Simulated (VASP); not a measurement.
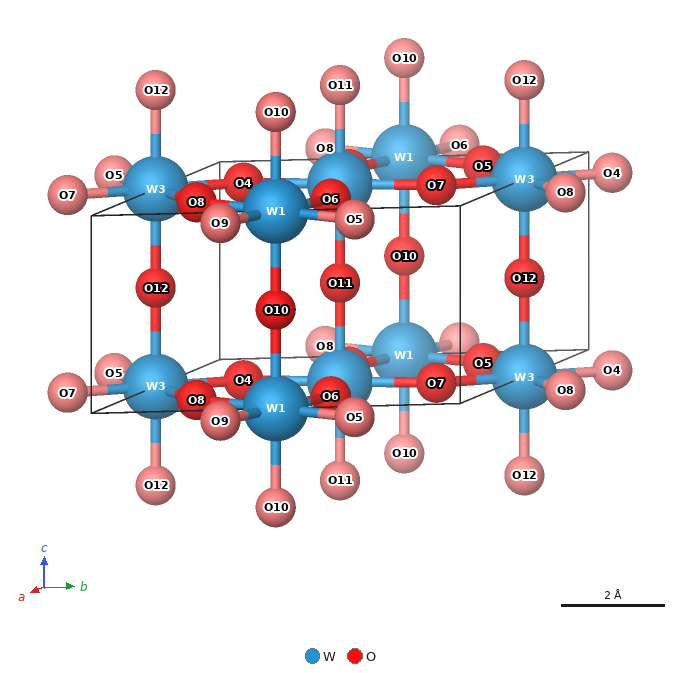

Figure 1. The structure (ball-and-stick view of the cell of the calculation, seen slightly off an axis; neighbours outside the cell are drawn fainter; atoms are numbered from 1 in the order of the input). Near neighbours in the crystal (not all of them lie inside the picture): W has 6 O at 1.89 to 1.95 Å; O has 2 W at 1.89 to 1.95 Å.

## Dielectric calculation of WO₃ (part 1 of 2)

System: WO₃ (P6/mmm, 12 atoms in the cell).
Method: Kohn-Sham DFT of a periodic cell, PBE, VASP PAW PBE potentials, recommended, no spin polarisation (VASP 6.6.1).

The structure derives from an entry of the Crystallography Open Database. It belongs to a series of runs on one base structure; here: grid = ENCUT=500 k=3x3x5 EDIFF=1e-08 PREC=Accurate LREAL=False SIGMA=0.01.

INCAR
```
PREC = Accurate ; ENCUT = 500
EDIFF = 1E-8 ; ISMEAR = 0
SIGMA = 0.01 ; LREAL = False
LASPH = True ; NELM = 100
ALGO = Normal ; ISIF = 2
LWAVE = False ; LCHARG = False
GGA = PE ; LEPSILON = True
```

KPOINTS
```
Automatic mesh
0
Gamma
  3 3 5
```

POSCAR
```
WO3
1.0
    7.2980000000      0.0000000000      0.0000000000
   -3.6490000000      6.3202533968      0.0000000000
    0.0000000000      0.0000000000      3.8990000000
W O
3 9
Direct
    0.0000000000      0.5000000000      0.0000000000
    0.5000000000      0.5000000000      0.0000000000
    0.5000000000      0.0000000000      0.0000000000
    0.4240000000      0.2120000000      0.0000000000
    0.2120000000      0.7880000000      0.0000000000
    0.7880000000      0.5760000000      0.0000000000
    0.5760000000      0.7880000000      0.0000000000
    0.7880000000      0.2120000000      0.0000000000
    0.2120000000      0.4240000000      0.0000000000
    0.0000000000      0.5000000000      0.5000000000
    0.5000000000      0.5000000000      0.5000000000
    0.5000000000      0.0000000000      0.5000000000
```

Run on 1 thread of Intel Xeon (Sapphire Rapids), 128 GiB of memory available, shared host.

Launch command:
```bash
cat potpaw_PBE.64/W_sv/POTCAR potpaw_PBE.64/O/POTCAR > POTCAR
mpirun -np 1 vasp_std > vasp.out
```

OSZICAR
```
N       E                     dE             d eps       ncg     rms          rms(c)
DAV:   1     0.109322082159E+04    0.10932E+04   -0.55224E+04  1098   0.167E+03
DAV:   2    -0.488875109300E+02   -0.11421E+04   -0.11047E+04  1206   0.497E+02
DAV:   3    -0.134917012704E+03   -0.86030E+02   -0.85160E+02  1202   0.142E+02
DAV:   4    -0.136787034449E+03   -0.18700E+01   -0.18640E+01  1172   0.225E+01
DAV:   5    -0.136827941681E+03   -0.40907E-01   -0.40869E-01  1140   0.334E+00    0.816E+01
DAV:   6    -0.110192109926E+03    0.26636E+02   -0.14221E+02  1172   0.637E+01    0.210E+01
DAV:   7    -0.109459388388E+03    0.73272E+00   -0.16483E+01  1115   0.208E+01    0.203E+01
DAV:   8    -0.108768550425E+03    0.69084E+00   -0.40246E+00  1154   0.126E+01    0.419E+00
DAV:   9    -0.108639495617E+03    0.12905E+00   -0.38963E-01  1171   0.372E+00    0.100E+00
DAV:  10    -0.108638129071E+03    0.13665E-02   -0.41796E-02  1224   0.114E+00    0.498E-01
[... 112 further cycles ...]
RMM:   5    -0.582703428296E+01   -0.26689E-01   -0.44771E-03  1823   0.288E-01    0.723E-02
RMM:   6    -0.583371610013E+01   -0.66818E-02   -0.46716E-04  1875   0.913E-02    0.312E-02
RMM:   7    -0.583598544063E+01   -0.22693E-02   -0.55070E-05  1721   0.323E-02    0.893E-03
RMM:   8    -0.583623035989E+01   -0.24492E-03   -0.65266E-06  1797   0.122E-02    0.319E-03
RMM:   9    -0.583650550837E+01   -0.27515E-03   -0.10249E-06  1757   0.500E-03    0.138E-03
RMM:  10    -0.583660918021E+01   -0.10367E-03   -0.41983E-08  1886   0.214E-03    0.453E-04
RMM:  11    -0.583659387139E+01    0.15309E-04    0.59809E-07  1962   0.753E-04    0.256E-04
RMM:  12    -0.583659965369E+01   -0.57823E-05    0.41305E-07  1886   0.327E-04    0.407E-05
RMM:  13    -0.583659804356E+01    0.16101E-05   -0.71319E-07  1569   0.955E-05    0.212E-05
RMM:  14    -0.583659696412E+01    0.10794E-05    0.16351E-07   597   0.314E-05    0.323E-06
```

Parts of OUTCAR
```
PREC = Accurate
   ENCUT = 500
   EDIFF = 1E-8
   ISMEAR = 0
   LREAL = False
   LASPH = True
   NELM = 100
   ISIF = 2
   GGA = PE
   LEPSILON = True

 Found      9 irreducible k-points:

 Following reciprocal coordinates:
            Coordinates               Weight
  0.000000  0.000000  0.000000      1.000000
  0.333333  0.000000  0.000000      6.000000
  0.333333  0.333333  0.000000      2.000000
  0.000000  0.000000  0.200000      2.000000
  0.333333  0.000000  0.200000     12.000000
  0.333333  0.333333  0.200000      4.000000
   k-points           NKPTS =      9   k-points in BZ     NKDIM =      9   number of bands    NBANDS=     57
   number of dos      NEDOS =    301   number of ions     NIONS =     12
   total plane-waves  NPLWV =  81648
   dimension x,y,z NGX =    54 NGY =   54 NGZ =   28
   dimension x,y,z NGXF=   108 NGYF=  108 NGZF=   56
   ions per type =               3   9
   NGX,Y,Z   is equivalent  to a cutoff of  12.30, 12.30, 11.94 a.u.
   NGXF,Y,Z  is equivalent  to a cutoff of  24.60, 24.60, 23.88 a.u.
 SYSTEM =  unknown system
   PREC   = accura    normal or accurate (medium, high low for compatibility)
   ISTART =      0    job   : 0-new  1-cont  2-samecut
   ICHARG =      2    charge: 1-file 2-atom 10-const
   ISPIN  =      1    spin polarized calculation?
   LNONCOLLINEAR =      F non collinear calculations
   LSORBIT =      F    spin-orbit coupling
   LASPH  =      T    aspherical Exc in radial PAW
   ENCUT  =  500.0 eV  36.75 Ry    6.06 a.u.  13.31 13.31  7.11*2*pi/ulx,y,z
   NELM   =    100;   NELMIN=  2; NELMDL= -5     # of ELM steps
   EDIFF  = 0.1E-07   stopping-criterion for ELM
   LREAL  =      F    real-space projection
   EDIFFG = 0.1E-06   stopping-criterion for IOM
   NSW    =      0    number of steps for IOM
   IBRION =     -1    ionic relax: 0-MD 1-quasi-New 2-CG
   NFREE  =      0    steps in history (QN), initial steepest desc. (CG)
   ISIF   =      2    stress and relaxation
   ISYM   =      2    0-nonsym 1-usesym 2-fastsym
   POTIM  = 0.5000    time-step for ionic-motion
   TEBEG  =    0.0;   TEEND  =   0.0 temperature during run
   PSTRESS=    0.0 pullay stress
   NELECT =      96.0000    total number of electrons
   NUPDOWN=      -1.0000    fix difference up-down
   EMIN   =  10.00;   EMAX   =-10.00  energy-range for DOS
   EFERMI =   0.00;   METHOD = LEGACY
   ISMEAR =     0;   SIGMA  =   0.01  broadening in eV -4-tet -1-fermi 0-gaus
   EFERMI_NEDOS =   21; number of points for ismear=-14 and -15
   IALGO  =     38    algorithm
   IMIX   =      4    mixing-type and parameters
     AMIX     =   0.40;   BMIX     =  1.00
     AMIX_MAG =   1.60;   BMIX_MAG =  1.00
  volume/ion in A,a.u.               =      14.99       101.14
  Fermi-wavevector in a.u.,A,eV,Ry     =   1.328010  2.509575 23.995382  1.763611
  Thomas-Fermi vector in A             =   2.457280
   LORBIT       =      0    0 simple, 1 ext, 2 COOP (PROOUT), +10 PAW based schemes
   GGA     = PE    functional components
   LHFCALC =     F    Hartree Fock is set to
   AEXX    =    0.0000 exact exchange contribution
   IVDW    =     0    specifies the selected vdW correction
   LEPSILON=     T    determine dielectric tensor
   LRPA    =     F    only Hartree local field effects (RPA)
 non-spin polarized calculation
 Gauss-broadening in eV      SIGMA  =   0.01
  energy-cutoff  :      500.00
  volume of cell :      179.84
 maximum number of plane-waves:      4575
 NGX is ok and might be reduce to    54
   NGX = 27   NGY = 27   NGZ = 15

--------------------------------------- Ionic step        1  -------------------------------------------

 number of electron      96.0000082 magnetization

 E-fermi :   1.0287     XC(G=0):  -9.1391     alpha+bet : -8.5662

 val. band max:        0.8013673074   @ k =   0.0000   0.0000   0.4000
 cond. band min:       1.4916526371   @ k =   0.0000   0.0000   0.0000
 fundamental gap:      0.6902853297
 Fermi energy:         1.0287243171

 k-point     1 :       0.0000    0.0000    0.0000
  band No.  band energies     occupation
      1     -74.0249      2.00000
      2     -74.0228      2.00000
      3     -74.0228      2.00000
      4     -38.3310      2.00000
      5     -38.3184      2.00000
      6     -38.3184      2.00000
      7     -38.2353      2.00000
      8     -38.1944      2.00000
      9     -38.1944      2.00000
     10     -38.1342      2.00000
     11     -38.1264      2.00000
     12     -38.1264      2.00000
     13     -17.7428      2.00000
     14     -17.2317      2.00000
     15     -17.2317      2.00000
     16     -16.5025      2.00000
     17     -16.5025      2.00000
     18     -16.4873      2.00000
     19     -15.7462      2.00000
     20     -15.6617      2.00000
     21     -15.6617      2.00000
     22      -6.3220      2.00000
     23      -6.1329      2.00000
     24      -6.1329      2.00000
     25      -4.9480      2.00000
     26      -3.0515      2.00000
     27      -2.8386      2.00000
     28      -2.8386      2.00000
     29      -2.3902      2.00000
     30      -2.0579      2.00000
     31      -1.9451      2.00000
     32      -1.9276      2.00000
     33      -1.9276      2.00000
     34      -1.6885      2.00000
     35      -1.6885      2.00000
     36      -1.6139      2.00000
     37      -1.6139      2.00000
     38      -0.7462      2.00000
     39      -0.7462      2.00000
     40      -0.6096      2.00000
     41      -0.4481      2.00000
     42      -0.4481      2.00000
     43      -0.3668      2.00000
     44      -0.3668      2.00000
     45      -0.2053      2.00000
     46      -0.0435      2.00000
     47      -0.0031      2.00000
     48      -0.0031      2.00000
     49       1.4917      0.00000
     50       1.6057      0.00000
     51       1.6057      0.00000
     52       3.3239      0.00000
     53       3.3239      0.00000
     54       4.9760      0.00000
     55       5.0822      0.00000
     56       5.0822      0.00000
     57       5.2372      0.00000

 k-point     2 :       0.3333    0.0000    0.0000
  band No.  band energies     occupation
      1     -74.0245      2.00000
      2     -74.0232      2.00000
      3     -74.0228      2.00000
      4     -38.3222      2.00000
      5     -38.2961      2.00000
      6     -38.2951      2.00000
      7     -38.2524      2.00000
      8     -38.2275      2.00000
      9     -38.2001      2.00000
     10     -38.1326      2.00000
     11     -38.1281      2.00000
     12     -38.1265      2.00000
     13     -17.5495      2.00000
     14     -17.1039      2.00000
     15     -16.9336      2.00000
     16     -16.5601      2.00000
     17     -16.4940      2.00000
     18     -16.4573      2.00000
     19     -16.1600      2.00000
     20     -16.0850      2.00000
     21     -15.6875      2.00000
     22      -6.2130      2.00000
     23      -5.2932      2.00000
     24      -5.0861      2.00000
     25      -4.5646      2.00000
     26      -3.2994      2.00000
     27      -3.2126      2.00000
     28      -2.9538      2.00000
     29      -2.8475      2.00000
     30      -2.7554      2.00000
     31      -2.5437      2.00000
     32      -2.4857      2.00000
     33      -1.9698      2.00000
     34      -1.8060      2.00000
     35      -1.7088      2.00000
     36      -1.5662      2.00000
     37      -1.2515      2.00000
     38      -1.0063      2.00000
     39      -0.8670      2.00000
     40      -0.7898      2.00000
     41      -0.7020      2.00000
     42      -0.6242      2.00000
     43      -0.4314      2.00000
     44      -0.3726      2.00000
     45      -0.2902      2.00000
     46      -0.0678      2.00000
     47      -0.0659      2.00000
     48      -0.0046      2.00000
     49       1.5662      0.00000
     50       2.6880      0.00000
     51       2.7209      0.00000
     52       3.5460      0.00000
     53       4.0216      0.00000
     54       4.2728      0.00000
     55       4.3565      0.00000
     56       5.0466      0.00000
     57       5.1916      0.00000

 k-point     3 :       0.3333    0.3333    0.0000
  band No.  band energies     occupation
      1     -74.0238      2.00000
      2     -74.0238      2.00000
      3     -74.0228      2.00000
      4     -38.2993      2.00000
      5     -38.2928      2.00000
      6     -38.2928      2.00000
      7     -38.2475      2.00000
      8     -38.2475      2.00000
      9     -38.2141      2.00000
     10     -38.1304      2.00000
     11     -38.1304      2.00000
     12     -38.1265      2.00000
     13     -17.2374      2.00000
     14     -17.2374      2.00000
     15     -16.7753      2.00000
     16     -16.6386      2.00000
     17     -16.4561      2.00000
     18     -16.4561      2.00000
     19     -16.1216      2.00000
     20     -16.1216      2.00000
     21     -16.1180      2.00000
     22      -5.2928      2.00000
     23      -5.2928      2.00000
     24      -5.0767      2.00000
     25      -3.9189      2.00000
     26      -3.9189      2.00000
     27      -3.1109      2.00000
     28      -3.1109      2.00000
     29      -2.8770      2.00000
     30      -2.7446      2.00000
     31      -2.7446      2.00000
     32      -2.6947      2.00000
     33      -2.3323      2.00000
     34      -2.1565      2.00000
     35      -2.1565      2.00000
     36      -1.4380      2.00000
     37      -1.1959      2.00000
     38      -0.8499      2.00000
     39      -0.8499      2.00000
     40      -0.8180      2.00000
     41      -0.8180      2.00000
     42      -0.6230      2.00000
     43      -0.5035      2.00000
     44      -0.4130      2.00000
     45      -0.4130      2.00000
     46      -0.1922      2.00000
     47      -0.1922      2.00000
     48       0.2122      2.00000
     49       2.6389      0.00000
     50       2.6389      0.00000
     51       2.8361      0.00000
     52       3.3579      0.00000
     53       4.2599      0.00000
     54       4.3395      0.00000
     55       4.3395      0.00000
     56       4.8966      0.00000
     57       4.8966      0.00000

 k-point     4 :       0.0000    0.0000    0.2000
  band No.  band energies     occupation
      1     -74.0248      2.00000
      2     -74.0227      2.00000
      3     -74.0227      2.00000
      4     -38.3301      2.00000
      5     -38.3175      2.00000
      6     -38.3175      2.00000
      7     -38.2345      2.00000
      8     -38.1936      2.00000
      9     -38.1936      2.00000
     10     -38.1535      2.00000
     11     -38.1455      2.00000
     12     -38.1455      2.00000
     13     -17.6820      2.00000
     14     -17.2013      2.00000
     15     -17.2013      2.00000
     16     -16.1679      2.00000
     17     -16.1484      2.00000
     18     -16.1484      2.00000
     19     -15.7362      2.00000
     20     -15.6527      2.00000
     21     -15.6527      2.00000
     22      -6.3186      2.00000
     23      -6.1298      2.00000
     24      -6.1298      2.00000
     25      -4.9239      2.00000
     26      -3.8466      2.00000
     27      -3.5570      2.00000
     28      -3.5570      2.00000
     29      -3.4215      2.00000
     30      -3.1058      2.00000
     31      -3.1058      2.00000
     32      -2.0780      2.00000
     33      -1.9352      2.00000
     34      -1.9352      2.00000
     35      -1.6665      2.00000
     36      -1.6665      2.00000
     37      -1.6637      2.00000
     38      -1.1445      2.00000
     39      -1.0052      2.00000
     40      -0.9602      2.00000
     41      -0.9602      2.00000
     42      -0.7174      2.00000
     43      -0.7174      2.00000
     44      -0.4258      2.00000
     45      -0.4258      2.00000
     46       0.0137      2.00000
     47       0.0596      2.00000
```
